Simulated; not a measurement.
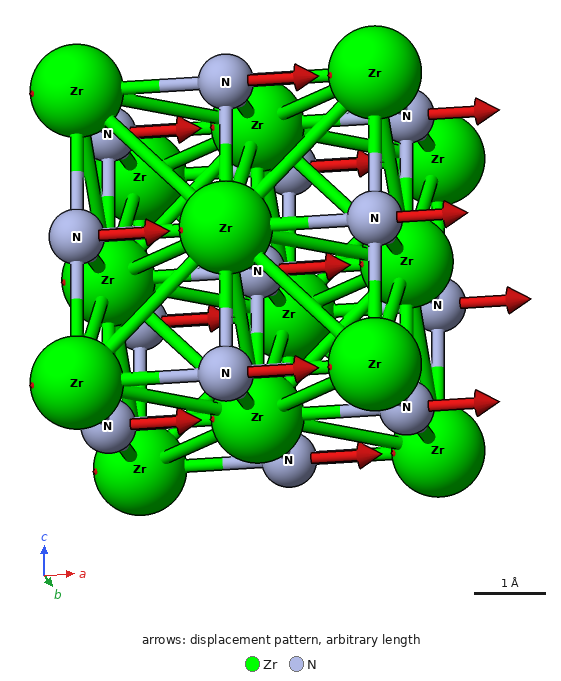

The lowest optical mode of crystalline ZrN relaxed at 50 GPa, space group Fm-3m (No. 225), at the zone centre. The red arrows give the relative displacements of the atoms. The picture is a ball-and-stick view of the conventional cell (4 times the calculation's cell), seen from a free direction. Lengths and directions refer to the drawn axes.

All numbers below come from DFT PBEsol, scalar-relativistic, plane waves, PAW. Settings: plane-wave cutoff 420 eV; k-point mesh 16 × 16 × 16; occupations fermi dirac; smearing width 0.15 eV; target pressure 50 GPa; no spin polarisation.

The frequencies depend somewhat on the k-mesh and the smearing.

> Is the structure stable against all modes at this point?

Yes: this softest mode has a real frequency, and so have all others here. That speaks for this wave vector alone: the rest of the zone isn't judged here. This is the T₁u mode (triply degenerate; one member of the set is drawn) at 19.1 THz, the only optical level, infrared-active by symmetry. The N sublattice moves against the Zr sublattice, along a; it stretches short N–Zr bonds (2.17 Å); the kinetic energy is shared as N 87 %, Zr 13 %. In this calculation the crystal has no gap, so free carriers would screen its infrared response.

The PBEsol phonon run behind this took 27 s of wall time on one thread of Arm Neoverse V1, with a peak memory of 0.59 GiB. Launch command: `dft run input.yaml --threads 1 --pin off --max-ram 3072MiB --backend cpu --events-out ev --progress --plain --runs-dir out`. The host was shared with other jobs. The program was a development build.
